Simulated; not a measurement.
# TiAl3: what the fields show

```xyz
4
Lattice="2.8397 0.0000 0.0000 0.0000 4.6813 0.0000 0.0000 0.0000 4.9007" Properties=species:S:1:pos:R:3 pbc="T T T"
Ti    0.0000    2.3406    0.8131
Al    1.4198    2.3406    3.2701
Al    1.4198    0.0000    1.6217
Al    0.0000    0.0000    4.0965
```

Space group Pmm2; a structure from a database of computed crystals, not necessarily the ambient phase; computed pressure about −2 GPa in this cell; computed without spin polarisation.

These are results of DFT PBEsol, scalar-relativistic, plane waves, PAW, not measurements.

Core electrons are frozen (PAW), and the valence fields are smoothed inside the atomic spheres.

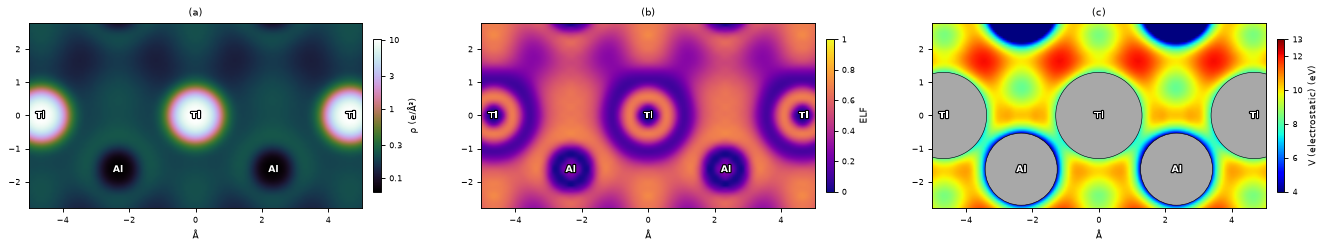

Figure 1. (a) valence charge density (pseudo); (b) electron localisation function; (c) electrostatic potential energy of an electron on the (100) plane of the conventional cell. Grey discs cover the atomic cores in the potential map.

**Interpret the plot.**

Atoms in the plane: Ti and Al. Ti–Al (2.85 Å): the density is about 0.2 e/Å³ at the midpoint; the ELF is about 0.40 at the midpoint. Between the atoms the lowest density in this plane is 0.12 e/Å³. The features right at Ti lie inside the PAW spheres, where the map follows smoothed inner orbitals and isn't to be read closely. Outside the cores the potential energy rises away from the atoms and is highest about 2.0 Å from the nearest atoms; its zero is arbitrary.

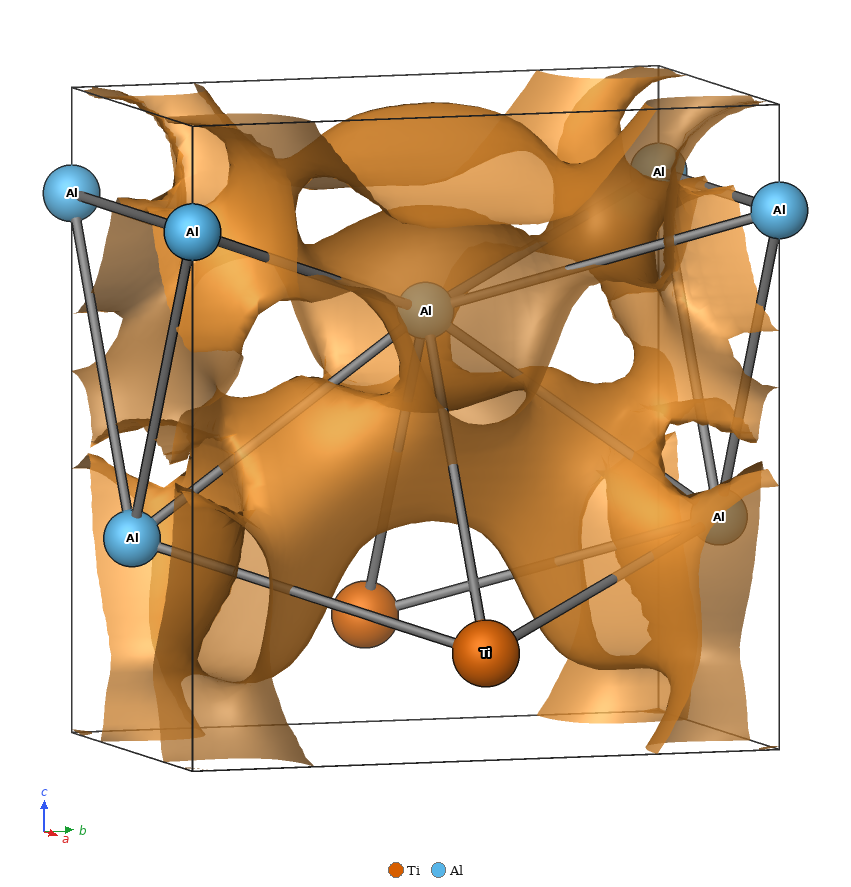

Figure 2. Isosurface of the ELF at 0.55 (orange), seen slightly off an axis. Only the valence region is drawn (cores and ρ < 0.01 e/Å³ removed). Sticks mark near contacts.

**Identify the bonds, lone pairs and shells in this picture.**

The ELF exceeds this value in one network that runs through the whole crystal, counted in one cell of 4 atoms. Any copies at cell faces, edges or corners count once.


Al–Al (2.81 Å): the ELF peaks at about 0.60 between the atoms. Ti–Al (2.83 Å): the ELF is about 0.40 at the midpoint.

**Metal or insulator at this level of theory?**

It has no gap at the Fermi level in this calculation.

Run time: the PBEsol single point behind this (4 atoms in its input) needed 93 s (wall time) on one thread of virtual AMD Turin (Zen 5), with a peak memory of 1 GiB. Command: `dft run input.yaml --threads 1 --pin off --max-ram 2560MiB --backend cpu --events-out ev --progress --plain --runs-dir out`. The host was shared, so the time is rough. The program was a development build.
